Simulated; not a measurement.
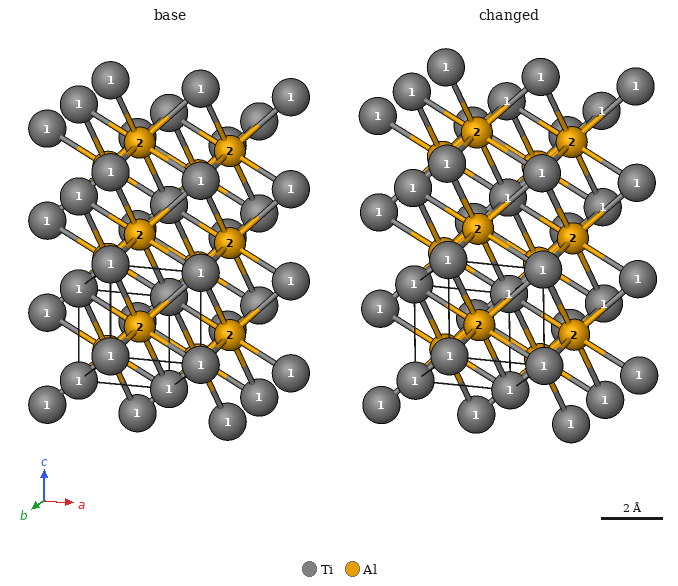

Left: a symmetric starting cell of TiAl. Right: the same structure after one change, at the same scale. Style: ball-and-stick. Shown: the cell of the calculation, repeated 2 × 2 × 3 with one cell outlined, from a free direction.

Theory: DFT PBE, scalar-relativistic, plane waves, PAW. Set-up: plane-wave cutoff 420 eV; k-point mesh 12 × 12 × 12; occupations gaussian; smearing width 0.1 eV; no spin polarisation.

Question: Which change leads from the left to the right?

Answer: The cell is strained by +6.8 % along [1 −1 −1] and +3.8 % across it (volume +15.2 %), the atoms keeping their fractional coordinates. No relaxation follows. The starting cell wasn't computed here and needn't be at equilibrium, so the pressure needn't be due to the change alone.

Question: What does the change do?

Answer: Some distances before and after: Al–Ti 2.753 → 2.868 to 2.941 Å. The space group (tolerance 0.01 Å) goes from Pm-3m (No. 221) to R-3m (No. 166). The pressure is −11.3 GPa (not all of it need come from the change, since the unchanged cell can be under pressure at this level too). The principal stresses (compression positive) are −12.3 GPa along [1 −1 −1] and −10.8 GPa across it. All forces vanish by symmetry.

Run time: the PBE single point behind this (2 atoms in its input) took 4.3 s of wall time on one thread (processor not recorded). Command: `dft run input.yaml --threads 1 --pin off --max-ram 1331MiB --backend cpu --events-out ev --progress --plain --runs-dir out`. The program was a development build.
